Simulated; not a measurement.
Ga$_{23}$CoSe$_{24}$ (cell charge −1, with a compensating background) (cell with a defect)

Input file:

```
crystal:
  lattice:
    - [-11.2407157535, 0.0, 0.0]
    - [-5.6203578768, 5.4081918885, -8.1684585181]
    - [-5.6203578768, -7.5714686439, -8.1684585181]
  atoms:
    - { symbol: Co, position: [0.2461125492, 0.6019561821, 0.5724853862], spin: 3.0 }
    - { symbol: Ga, position: [0.9227956736, 0.5872659979, 0.5611170072] }
    - { symbol: Ga, position: [0.0903454698, 0.8378115031, 0.3099905569] }
    - { symbol: Ga, position: [0.2589251063, 0.0860858881, 0.0627305659] }
    - { symbol: Ga, position: [0.5954879879, 0.5872659979, 0.5611170072] }
    - { symbol: Ga, position: [0.759491029, 0.8360361703, 0.3116484383] }
    - { symbol: Ga, position: [0.9262193752, 0.0865511856, 0.0612485693] }
    - { symbol: Ga, position: [0.4285191369, 0.8378115031, 0.3099905569] }
    - { symbol: Ga, position: [0.5926475365, 0.0865511856, 0.0612485693] }
    - { symbol: Ga, position: [0.0920694568, 0.3338318643, 0.8143093586] }
    - { symbol: Ga, position: [0.7590317921, 0.3372512729, 0.8113518096] }
    - { symbol: Ga, position: [0.426455987, 0.3338318643, 0.8143093586] }
    - { symbol: Ga, position: [0.9084326655, 0.1627874568, 0.6870138789] }
    - { symbol: Ga, position: [0.575210966, 0.1602741382, 0.6909500712] }
    - { symbol: Ga, position: [0.7448123731, 0.4138247546, 0.4371948645] }
    - { symbol: Ga, position: [0.9085522682, 0.6621877776, 0.1873743528] }
    - { symbol: Ga, position: [0.2402314912, 0.1602741382, 0.6909500712] }
    - { symbol: Ga, position: [0.3914713559, 0.4323675862, 0.4513563686] }
    - { symbol: Ga, position: [0.5772569651, 0.6649730183, 0.1859464738] }
    - { symbol: Ga, position: [0.0708346744, 0.4138247546, 0.4371948645] }
    - { symbol: Ga, position: [0.2384902095, 0.6649730183, 0.1859464738] }
    - { symbol: Ga, position: [0.7416952714, 0.9125583545, 0.9368091652] }
    - { symbol: Ga, position: [0.4082538949, 0.9119048874, 0.9382539894] }
    - { symbol: Ga, position: [0.0756038756, 0.9125583545, 0.9368091652] }
    - { symbol: Se, position: [0.1953879843, 0.8254663758, 0.4504243222] }
    - { symbol: Se, position: [0.8531437005, 0.8377260718, 0.4549142274] }
    - { symbol: Se, position: [0.0193330691, 0.0885830201, 0.2048046915] }
    - { symbol: Se, position: [0.1871823116, 0.336333019, 0.9559690245] }
    - { symbol: Se, position: [0.5208826671, 0.8377260718, 0.4549142274] }
    - { symbol: Se, position: [0.6882110094, 0.0859627053, 0.2042819426] }
    - { symbol: Se, position: [0.8521959521, 0.3371436022, 0.9559788639] }
    - { symbol: Se, position: [0.3539458859, 0.0885830201, 0.2048046915] }
    - { symbol: Se, position: [0.5213482484, 0.3371436022, 0.9559788639] }
    - { symbol: Se, position: [0.0311945431, 0.578790637, 0.6971929677] }
    - { symbol: Se, position: [0.6854278778, 0.5884857502, 0.7073251608] }
    - { symbol: Se, position: [0.3594885188, 0.578790637, 0.6971929677] }
    - { symbol: Se, position: [0.4711589023, 0.501971454, 0.2223774081] }
    - { symbol: Se, position: [0.1469307123, 0.494807273, 0.2104720353] }
    - { symbol: Se, position: [0.3143674495, 0.7447579541, 0.959685818] }
    - { symbol: Se, position: [0.4802070781, 0.9945236905, 0.7117288199] }
    - { symbol: Se, position: [0.8144566461, 0.494807273, 0.2104720353] }
    - { symbol: Se, position: [0.9799794393, 0.745744671, 0.960963117] }
    - { symbol: Se, position: [0.1470397524, 0.99431588, 0.7100624585] }
    - { symbol: Se, position: [0.647855445, 0.7447579541, 0.959685818] }
    - { symbol: Se, position: [0.8152485758, 0.99431588, 0.7100624585] }
    - { symbol: Se, position: [0.3082810829, 0.258172674, 0.4666142333] }
    - { symbol: Se, position: [0.9821873606, 0.2421592551, 0.4601326904] }
    - { symbol: Se, position: [0.6335986764, 0.258172674, 0.4666142333] }
  host:
    lattice:
      - [1.8734526256, 1.0816383777, 8.1684585181]
      - [-1.8734526256, 1.0816383777, 8.1684585181]
      - [0.0, -2.1632767554, 8.1684585181]
    atoms:
      - { symbol: Ga, position: [0.9502009624, 0.9502009624, 0.9502009624] }
      - { symbol: Ga, position: [0.0494536843, 0.0494536843, 0.0494536843] }
      - { symbol: Se, position: [0.2357233703, 0.2357233703, 0.2357233703] }
      - { symbol: Se, position: [0.4306219829, 0.4306219829, 0.4306219829] }
total_charge: -1
basis:
  ecutwfc: 420
  xc_grid: 2
kpoints:
  mp_grid: { grid: [2, 2, 2], shift: [0.0, 0.0, 0.0] }
hamiltonian:
  xc: pbesol
scf:
  occupations: { method: gaussian, width: 0.01 }
output:
  forces: true
  stress: false
  eigenvalues: true
  populations: true
  charged_corrections:
    defect_position: [0.25863478, 0.58714832, 0.5622488]
    epsilon: [[11.2382, 0.0, 0.0], [0.0, 11.2382, 0.0], [0.0, 0.0, 6.4984]]
  write_density: true
  write_potential: true
  elf: true
  volumetric_format: npy
magnetization:
  spin_polarized: true
relax:
  adjacent_minimum: "off"
  f_tol: 0.025
  max_steps: 45
```

Launched as:

```sh
dft run input.yaml --threads 4 --pin off --max-ram 10240MiB --backend cpu --events-out ev --progress --plain --runs-dir out
```

The fields are those of the run's last geometry, not of the input's.

Spin-polarised.

Computed with DFT PBEsol, scalar-relativistic, plane waves, PAW.

The density is the valence pseudo-density of a PAW calculation; it isn't the true density close to the nuclei.

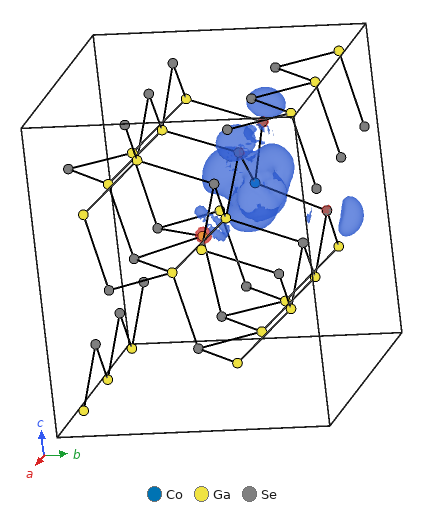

Figure 1. Isosurfaces of the spin density at +0.02 (blue) and −0.02 e/Å³ (red), seen slightly off an axis. Sticks mark near contacts.

### Where is the spin, and how is it ordered?

The largest spin moments sit on Co: +1.9 μB in one cell of 48 atoms, with smaller moments on other sites: Se (up to +0.06 μB): a single local moment. The cell of the calculation (48 atoms) carries 3.0 μB of net spin moment.

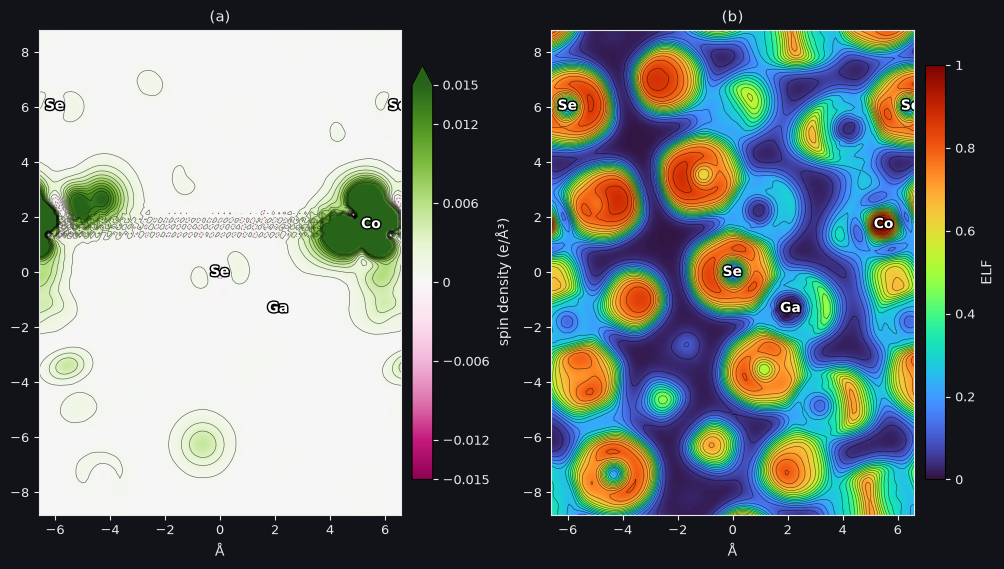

Figure 2. (a) spin density (up minus down); (b) electron localisation function on the (11̄0) plane of the calculation cell.

### What does the map show?

- Atoms in the plane: Co, Ga and Se.
- Atoms just off the plane (Ga, 0.4 Å away and Se, 0.3 Å away) can leave unmarked features too.
- The ELF also peaks beside Se, away from the bonds: non-bonding electrons, paired or unpaired.
- The features right at Co and Ga lie inside the PAW spheres, where the map follows smoothed inner orbitals and isn't to be read closely.

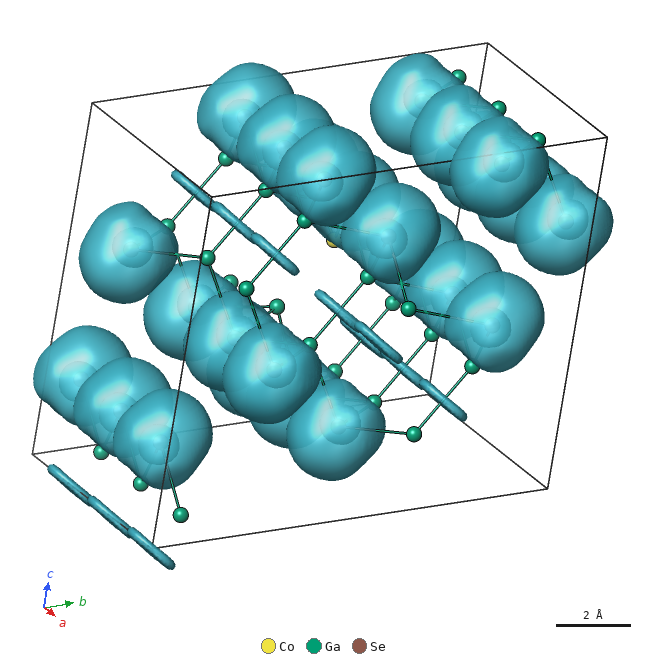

Figure 3. Isosurface of the ELF at 0.65 (cyan), seen slightly off an axis. Only the valence region is drawn (cores and ρ < 0.01 e/Å³ removed). Sticks mark near contacts.

### What do the ELF domains correspond to?

At this value the surface marks out eleven regions between bonded Ga–Ga atoms (shared pairs) and 24 regions on Se in which the atom's valence shell and bonds are merged, counted in one cell of 48 atoms. Regions shared between cells count once.


Co–Se (2.34 Å): the ELF is about 0.55 at the midpoint. Ga–Ga (2.43 Å): the ELF peaks at about 0.70 between the atoms.

The PBEsol relaxation behind this (48 atoms in its input) took 6.7 min (wall time) on 4 threads of AMD EPYC 9R45 (Zen 5), with a peak memory of 7.5 GiB. The machine was shared with other jobs. The program was a development build.
